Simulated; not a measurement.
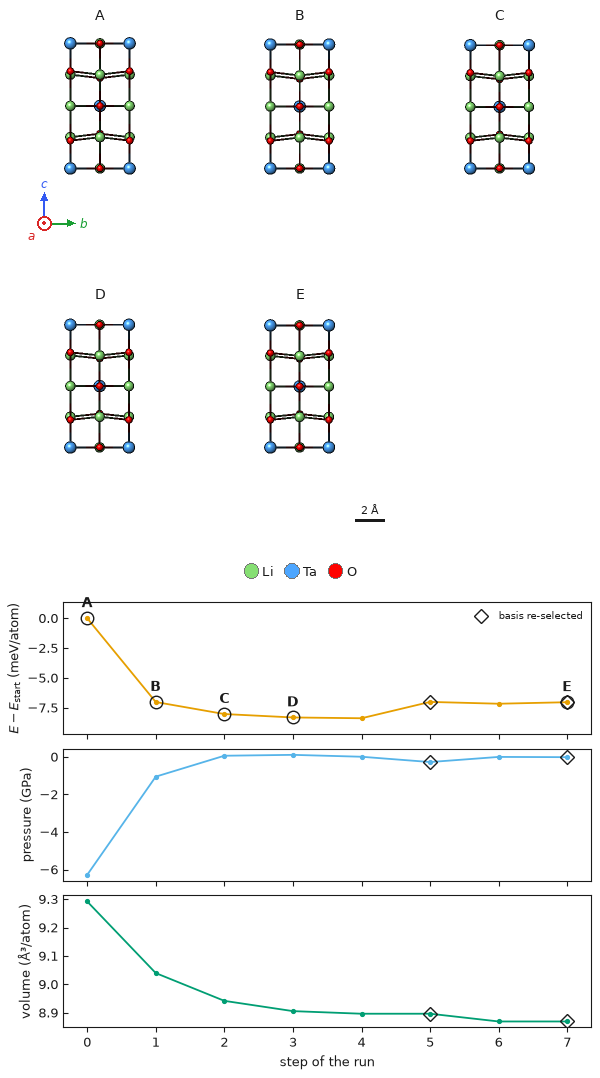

Frames of a relaxation of crystalline Li3TaO4 (set up in I4/mmm), marked on the history of the run. Style: ball-and-stick. Shown: the conventional cell (2 times the calculation's cell), along the a axis. Lengths and directions refer to the drawn axes.

All numbers below come from DFT PBEsol, scalar-relativistic, plane waves, PAW. (plane-wave cutoff 420 eV; k-point mesh 10 × 10 × 10; occupations gaussian; smearing width 0.02 eV; no spin polarisation; cell and atoms relaxed; force threshold 0.005 eV/Å; at most 80 steps)

**Describe the path.**

The largest moves relative to the cell, 0.031 Å, are those of O atoms. Li and Ta stay in place. The drawn cell changes as follows: a = b 4.130 → 4.085 Å (−1.1 %), c 8.718 → 8.506 Å (−2.4 %); the volume changes by −4.5 %. Near-neighbour distances that change, for instance: Li–O 2.422 → 2.333 Å, Li–Ta 3.002 → 2.948 Å, Li–O 2.179 → 2.126 Å, Li–Ta 2.920 → 2.888 Å. The space group stays I4/mmm (No. 139). The energy falls by 7.0 meV per atom in 5 accepted moves (7 points after the start). The largest force component goes from 0.44 to 0.0016 eV/Å. Pressure: −6.28 GPa at the start and −0.02 GPa at the end. At 2 points the geometry stayed and the basis and grid were re-selected for the new cell (energy shift of 1.4 meV per atom at most each time). Cost: 58 s on 2 threads of Arm Neoverse V2 (shared host), peak memory 0.5 GiB. Energy changes below include the shifts from bases selected anew. From step 0 to 1: volume −2.7 %, energy −7.0 meV per atom. From step 1 to 2: volume −1.1 %, energy −1.0 meV per atom. From step 2 to 3: volume −0.4 %, energy −0.3 meV per atom. From step 3 to 7: volume −0.4 %, energy +1.3 meV per atom.
